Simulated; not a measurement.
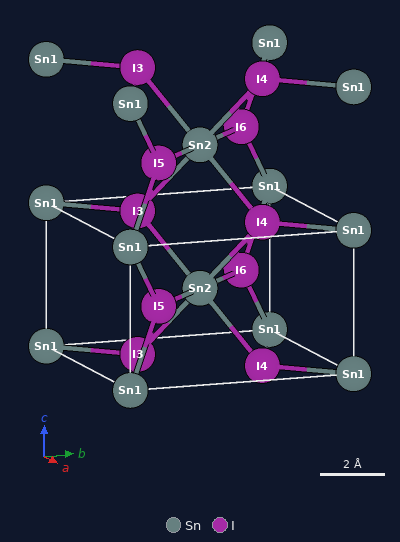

Fig. 1: The structure as given in the input (ball-and-stick view of the cell of the calculation, repeated 1 × 1 × 2, seen slightly off an axis; atoms are numbered from 1 in the order of the input).

Band-structure calculation, with input and output: SnI2 (part 1 of 2)

- system: SnI2 (6 atoms in the cell)
- method: DFT, HSE06, plane waves, PAW, no spin polarisation (unnamed code)

The structure derives from a Materials Project entry. The geometry comes from this level: r2SCAN (a point of a series of strains). Figures and captions count atoms from 1; the log counts them from 0 in places.

**Log**
```
Warning: output.stress: scf.convergence.dr2_threshold = 1e-7 eV (the SCF's general default) is looser than the 6e-10 eV advised for a printed stress (1e-10 eV for each atom of the cell: 6). What an SCF threshold leaves in a stress goes as its square root, and in the free energy as the threshold itself, and one threshold admits the most on a small cell: of the crystals measured, under no hybrid functional and no lock of the moments, on runs that ended without the residual-converged pass, on stresses that held no estimate of that error, the worst erred by over 100 MPa in a component at 1e-7 eV an atom and by under 5 at 1e-10. Set scf.convergence.dr2_threshold to 6e-10 eV or tighter. The threshold is an SCF's pass mark: one that does not reach it within its budget of iterations ends unconverged, or closes short of it on a stop that the run arms, and scf.convergence.dr2_threshold's page says what that costs each kind of run
Warning: output.stress: scf.exx.energy_threshold = 1e-6 eV is looser than the 6e-8 eV advised for a stress under a hybrid functional (1e-8 eV for each atom of the cell: 6). Every SCF of the exchange loop can meet its threshold on dr2 while the loop round them stops early: no threshold on dr2 bounds what that leaves in the stress. Set scf.exx.energy_threshold to 6e-8 eV or tighter. The threshold is the loop's pass mark: a loop that does not reach it within its budget of cycles ends unconverged, and scf.exx.energy_threshold's page has the law
scf.n_extra_bands = 5 over 48 filled bands (N_el = 96.0): the run solves 53 bands
Engine: dft, aarch64-unknown-linux-gnu
Pseudopotentials: kind: paw
Pseudopotential: Sn, paw, valence charge 14, recommended cutoff 420 eV (normal), Sn.paw
Pseudopotential: I, paw, valence charge 17, recommended cutoff 420 eV (normal), I.paw
Functional definition: HSE06
  parameter a = 0.25
  parameter omega = 0.11/bohr
  exchange = pbe_x - a*pbe_x_sr(omega) + a*exact_x_sr(omega)
  correlation = pbe_c
davidson cushion auto → on  (no smearing: the cushion is to keep the highest requested band from converging to the state above it; pin scf.eigensolver.cushion to override)
Crystal: 6 atoms, lattice volume = 266.066 Å³
Basis set: ecut = 420 eV, 5239 PW (Γ), exchange–correlation on 108×108×64 points (8 copies of the dense FFT grid, shifted against one another)
Bands: 53, of which v1, the nominal top of the filled ones, is band 48 counted from 1 (47 counted from 0)
Symmetry: 16 space group operations
Space group: P42/mnm (ITA 136), of the structure as read, at distance tolerance 6.4e-5 Å
k-points: 9 of 16
Non-local potential: Sn, projectors of the file, l = 0: 2, l = 1: 2, l = 2: 2, l = 3: 2
Non-local potential: I, projectors of the file, l = 0: 2, l = 1: 2, l = 2: 2, l = 3: 2
PAW form: soft (Blöchl's): semilocal exchange-correlation on the pseudo side does not see the compensation charge
PAW frozen core: Sn, regenerated for the run's functional, and the local potential with it (the file was generated under x = pbe(κ = 0.804, μ = 0.2195149727645171), c = pbe(β = 0.06672455060314922))
PAW frozen core: I, regenerated for the run's functional, and the local potential with it (the file was generated under x = pbe(κ = 0.804, μ = 0.2195149727645171), c = pbe(β = 0.06672455060314922))
PAW one-centre angular grid: Sn, 590 points (default); XC on 64 Gauss nodes
PAW one-centre angular grid: I, 590 points (default); XC on 96 Gauss nodes
Initial density: superposition of atomic densities (neutral atoms: chi_scale 0, normalization atom), corrected by the library's trained network
Initial wavefunctions: pseudopotential atomic-orbital guess
Functional: x = pbe(κ = 0.804, μ = 0.2195149727645171), c = pbe(β = 0.06672455060314922), warm-up for x = pbe(κ = 0.804, μ = 0.2195149727645171) + 0.25 (exact − pbe) at short range (hse, ω = 0.20786987370883472 Å⁻¹), c = pbe(β = 0.06672455060314922); HSE06 as pw.x's `hse` composes it (authors' and Libxc's form: `xc: wpbeh`)
SCF iter   1: F=—  HF=-42102.941465 eV  |F-HF|=—  |Δ(HF+E_count)|=         —  Δρ=1.02e-3  dr2=5.55e-3  ethr=1.77e-3  ⟨swp⟩=6.4  Hψ=1871  notcnv=0
preconditioner: auto → none  [insulator: Δε(μ)=1.138 eV  Ē_g=7.557 eV  n_scr=62 (ndim 8)  ℏωp=13.7 eV  f_vac=0.176]
iter 2 solved again at ethr=5.45e-7 eV; its pass at ethr=5.78e-6 eV (dr2=5.23e-4 eV) is discarded
SCF iter   2: F=—  HF=-42102.943926 eV  |F-HF|=—  |Δ(HF+E_count)|=   2.46e-3  Δρ=4.12e-4  dr2=5.23e-4  ethr=5.45e-7  ⟨swp⟩=2.6  Hψ=2762  notcnv=0  defer=1
SCF iter   3: F=-42102.944361 eV  HF=-42102.944142 eV  |F-HF|=2.19e-4  |Δ(HF+E_count)|=   2.16e-4  Δρ=2.22e-4  dr2=8.31e-5  ethr=5.44e-7  ⟨swp⟩=4.1  Hψ=1256  notcnv=0  defer=1
SCF 1 stopped early in 3 iterations: F = -42102.944361 eV  dr2 = 8.31e-5
  greatest PAW one-centre occupation: 0.999 electrons in one spin orbital (limit 2), on the I atom at site 3 (counted from 0), in its partial waves of l = 2
Initial density: handed on by an earlier stage of this run
Initial wavefunctions: those handed on with the density
Functional: x = pbe(κ = 0.804, μ = 0.2195149727645171) + 0.25 (exact − pbe) at short range (hse, ω = 0.20786987370883472 Å⁻¹), c = pbe(β = 0.06672455060314922); HSE06 as pw.x's `hse` composes it (authors' and Libxc's form: `xc: wpbeh`)
Exchange kernel: α = 0.2500, screened, ω = 0.2079 Å⁻¹, Wigner–Seitz truncation, v(0) = 1033.7306 eV·Å³, q-mesh 2×2×4, nearest image of the exchange supercell L = 15.14 Å, pair-density grid 36×36×24, without the augmentation charges, whose exchange is taken in its separable form by FFT convolution over the k-point mesh (sized by the pseudopotential files, 54×54×32 at the most), smooth part of the exact exchange by density-matrix convolution
Frozen-core exchange: fock
SCF iter   1: F=—  HF=-42129.740054 eV  |F-HF|=—  |Δ(HF+E_count)|=         —  Δρ=3.16e-3  dr2=4.69e-2  ethr=8.65e-7  ⟨swp⟩=8.3  Hψ=2378  notcnv=0
preconditioner: auto → none  [insulator: Δε(μ)=1.681 eV  Ē_g=8.802 eV  n_scr=62 (ndim 8)  ℏωp=13.7 eV  f_vac=0.176]
SCF iter   2: F=—  HF=-42129.723567 eV  |F-HF|=—  |Δ(HF+E_count)|=   1.65e-2  Δρ=1.11e-3  dr2=4.71e-3  ethr=8.65e-7  ⟨swp⟩=5.1  Hψ=1655  notcnv=0
SCF iter   3: F=—  HF=-42129.738519 eV  |F-HF|=—  |Δ(HF+E_count)|=   1.50e-2  Δρ=6.90e-4  dr2=1.79e-3  ethr=8.65e-7  ⟨swp⟩=4.3  Hψ=1705  notcnv=0
SCF iter   4: F=—  HF=-42129.738012 eV  |F-HF|=—  |Δ(HF+E_count)|=   5.07e-4  Δρ=1.80e-4  dr2=9.81e-5  ethr=8.65e-7  ⟨swp⟩=4.0  Hψ=1318  notcnv=0
SCF iter   5: F=—  HF=-42129.738333 eV  |F-HF|=—  |Δ(HF+E_count)|=   3.21e-4  Δρ=6.84e-5  dr2=2.62e-5  ethr=5.44e-8  ⟨swp⟩=4.0  Hψ=1391  notcnv=0
SCF iter   6: F=-42129.738327 eV  HF=-42129.738327 eV  |F-HF|=4.91e-8  |Δ(HF+E_count)|=   6.25e-6  Δρ=1.32e-5  dr2=3.61e-6  ethr=2.38e-8  ⟨swp⟩=4.0  Hψ=1267  notcnv=0
SCF 2 stopped early in 6 iterations: F = -42129.738327 eV  dr2 = 3.61e-6
  Residual-converged pass: ⟨swp⟩=4.0  Hψ=1614  notcnv=0  max |occ|·‖R‖ = 6.0e-6 eV (tolerance 6.7e-6 eV)  dr2=3.62e-6  dr2_onsite=1.53e-7  max |Δocc| = 0.0e0
hybrid outer 1: dexx = +1.668e-2 eV, tail = 1.48e-4 eV
Exchange kernel: α = 0.2500, screened, ω = 0.2079 Å⁻¹, Wigner–Seitz truncation, v(0) = 1033.7306 eV·Å³, q-mesh 2×2×4, nearest image of the exchange supercell L = 15.14 Å, pair-density grid 36×36×24, without the augmentation charges, whose exchange is taken in its separable form by FFT convolution over the k-point mesh (sized by the pseudopotential files, 54×54×32 at the most), smooth part of the exact exchange by density-matrix convolution
Frozen-core exchange: fock
SCF iter   1: F=—  HF=-42129.737344 eV  |F-HF|=—  |Δ(HF+E_count)|=         —  Δρ=3.00e-5  dr2=2.61e-6  ethr=7.72e-7  ⟨swp⟩=4.0  Hψ=1159  notcnv=0
preconditioner: auto → none  [insulator: Δε(μ)=1.651 eV  Ē_g=8.743 eV  n_scr=62 (ndim 8)  ℏωp=13.7 eV  f_vac=0.178]
SCF iter   2: F=—  HF=-42129.737347 eV  |F-HF|=—  |Δ(HF+E_count)|=   2.56e-6  Δρ=1.19e-5  dr2=3.41e-7  ethr=2.36e-9  ⟨swp⟩=4.6  Hψ=1554  notcnv=0
SCF iter   3: F=—  HF=-42129.737347 eV  |F-HF|=—  |Δ(HF+E_count)|=   8.25e-8  Δρ=5.08e-6  dr2=3.81e-8  ethr=2.87e-10  ⟨swp⟩=3.0  Hψ=1207  notcnv=0
SCF iter   4: F=-42129.737347 eV  HF=-42129.737347 eV  |F-HF|=8.95e-10  |Δ(HF+E_count)|=   9.98e-8  Δρ=1.19e-6  dr2=2.30e-9  ethr=3.31e-11  ⟨swp⟩=4.4  Hψ=1595  notcnv=0
SCF 3 converged in 4 iterations: F = -42129.737347 eV  dr2 = 2.30e-9
  Residual-converged pass: ⟨swp⟩=3.7  Hψ=1377  notcnv=0  max |occ|·‖R‖ = 7.7e-7 eV (tolerance 7.7e-7 eV)  dr2=2.32e-9  dr2_onsite=1.40e-9  max |Δocc| = 0.0e0
  greatest PAW one-centre occupation: 0.999 electrons in one spin orbital (limit 2), on the I atom at site 5 (counted from 0), in its partial waves of l = 2
```

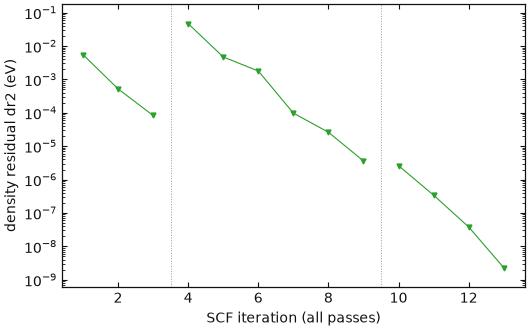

Fig. 2: Convergence of the self-consistent field: density residual dr2 against the SCF iteration. The run starts with a semilocal functional; after that each stretch between dotted lines is one SCF of the hybrid functional between two exact rebuilds of the exchange operator by the outer loop. Early passes are stopped at a loose threshold. The passes take 3, 6 and 4 iterations.

```
hybrid outer 2: dexx = +2.159e-6 eV, tail = 5.93e-8 eV, Δε = 3.19e-3 eV (about 1.15e-4 eV left of the loop's levels), ΔF = 5.01e-4 eV/Å (tail 2.34e-4)
the search or the solves at the SCF's close seem to have found levels that the self-consistency loop had missed (the run counts 1). By its estimate they hold under 1e-12 electrons; where the run keeps them, the occupations were computed again with them
NSCF: frozen V_eff on 7 k-points
hybrid SCF converged: 2 outer / 10 inner (+3 warm-up), last move |dexx| = 2.16e-6 eV, tail = 5.93e-8 eV
Stability not checked: this state was not tested for a lower state beside it, because the functional holds exact exchange (a hybrid, or Hartree-Fock), whose exchange loop this test does not read (fock_operator; see scf.lower_state_search)
Free energy (F): -42129.737346 eV
Frozen-core exchange: fock
Harris-Foulkes:  -42129.737346 eV  (|F-HF|=8.95e-10)
Internal energy: -42129.737346 eV  (E = F + TS)
E sigma→0 (E₀):  -42129.737346 eV
Fermi energy:    4.324232 eV
--- Per-component energies (eV) ---
  E_band       = -2135.548992
  E_kinetic    = 1119.435057
  E_local      = -11266.014062  (includes V_loc(G=0)·N_el)
  E_nonlocal   = -433.363557
  E_hartree    = 5856.549976
  E_xc         = -1014.150209
  E_vxc        = -565.011475  (∫ρ·V_xc dr)
  E_exx        = -272.571252  (= α·E_x^exact, valence–valence)
  E_paw        = -27545.014873  (= ΣΔE_a)
  E_vpaw       = -2158.551504  (= ΣTr[D̂ρ^β])
  E_aug_tail   = -0.000074  (compensation charges beyond the density's cutoff)
  E_ewald      = -8573.696013
  E_core_change = -0.912338  (= ΣΔE_core)
  E_smearing   = -0.000000  (= −TS)
  E_closure    = -0.000000  (closes the sum)
  Σ components = -42129.737346   (vs F -42129.737346, Δ=-7.28e-12)
--- Forces (eV/Å), atoms counted from 1 ---
  atom   1  Sn     0.00000000    -0.00000000     0.00000000
  atom   2  Sn     0.00000000     0.00000000     0.00000000
  atom   3  I      0.04012695     0.04012695     0.00000000
  atom   4  I     -0.04012695    -0.04012695     0.00000000
  atom   5  I      0.04012695    -0.04012695     0.00000000
  atom   6  I     -0.04012695     0.04012695     0.00000000
  max |Σ_I F_I| component: 2.08e-17 eV/Å
--- Stress (GPa, compression-positive) ---
        0.185642       0.000000       0.000000
        0.000000       0.185642       0.000000
        0.000000       0.000000       0.119180
  P = ⅓ Tr σ = 0.1635 GPa (1.635 kbar)
--- Band table (eV; the first three rows and the last of 9) ---
  k-point 0: bands = ["-42.8482", "-42.8482", "-42.8480", "-42.8480", "-42.8450", "-42.8448", "-42.8448", "-42.8447", "-42.7683", "-42.7681", "-42.7681", "-42.7679", "-42.7279", "-42.7278", "-42.7278", "-42.7277", "-42.7142", "-42.7142", "-42.7142", "-42.7142", "-19.3704", "-19.3673", "-19.3556", "-19.3556", "-19.3472", "-19.3467", "-19.3441", "-19.3440", "-19.3440", "-19.3439", "-9.5829", "-8.9574", "-8.9574", "-8.7931", "-3.8392", "-1.4569", "0.4715", "0.4715", "1.1183", "1.3065", "2.0693", "2.1881", "2.4077", "2.4077", "2.7892", "2.7892", "3.1907", "4.1595", "6.2530", "6.2530", "6.7999", "8.6497", "8.6497"]
```

Timing: the HSE06 single point behind this (6 atoms in its input) needed 1.8 min (wall time) on 4 threads of Arm Neoverse V1, with a peak memory of 3.3 GiB. The command was `dft run input.yaml --threads 4 --pin off --max-ram 4608MiB --backend cpu --events-out ev --progress --plain --runs-dir out`. The host was shared with other jobs. The unnamed code was a development build.
